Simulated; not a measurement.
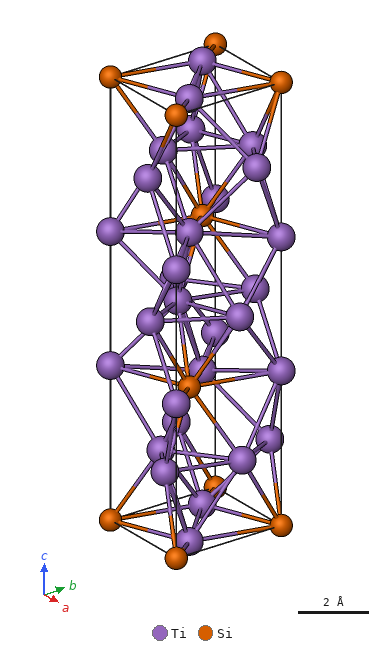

The image is a ball-and-stick drawing of a crystal, viewed slightly off an axis. The parallelepiped is the conventional unit cell. Cell: a = 4.98 Å, b = 4.98 Å, c = 13.20 Å, α = 90.00°, β = 90.00°, γ = 120.00°.

The structure comes from a structure listed in the Materials Project. Earlier steps of the study may have refined or changed the cell and positions. A calculation with the program used it as input.

Describe the crystal.

Chemical formula Ti5Si. Its lattice is rhombohedral (trigonal R), its space group R32 (No. 155). In the cell are 15 Ti, 3 Si, which makes 3 formula units. The numbers of neighbours within bonding distance are Ti 10 to 12 (mean 10.8) and Si 12. Some metal-metal contacts may not be counted.

Run with DFT PBEsol, scalar-relativistic, plane waves, PAW and these settings: plane-wave cutoff 420 eV, k-points about 0.13 Å⁻¹ apart, Gaussian smearing of 0.1 eV, no spin polarisation.

How large a gap does the method give, if there is one?

No gap: in this calculation bands cross the Fermi level.

What does a Bader analysis give?

Ti +0.23 to +0.51 e; Si -1.70 e.

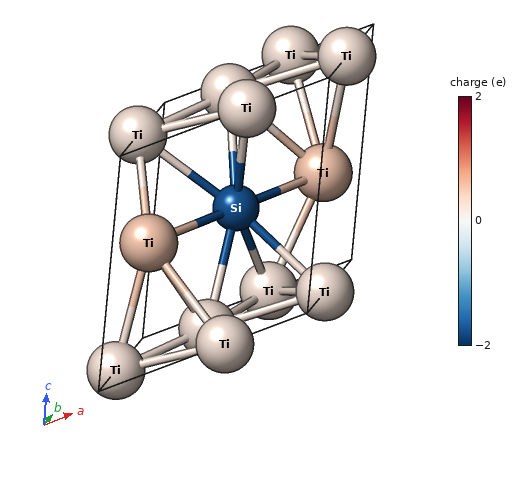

The atoms coloured by those charges. The run's cell of 6 atoms is drawn in a reduced setting, so axes and origin can differ from the first picture.

Is this the optimised geometry for these settings?

Yes. All forces vanish to within 0.01 eV/Å. The pressure is 0.0 GPa, close to zero.

Timing: a run of the PBEsol single point behind this (6 atoms in its input) needed 1.9 min on one thread of AMD EPYC 9R45 (Zen 5), with a peak memory of 1.6 GiB. Command: `dft run input.yaml --threads 1 --pin off --max-ram 2560MiB --backend cpu --events-out ev --progress --plain --runs-dir out`. The host was shared, and the program was a development build.
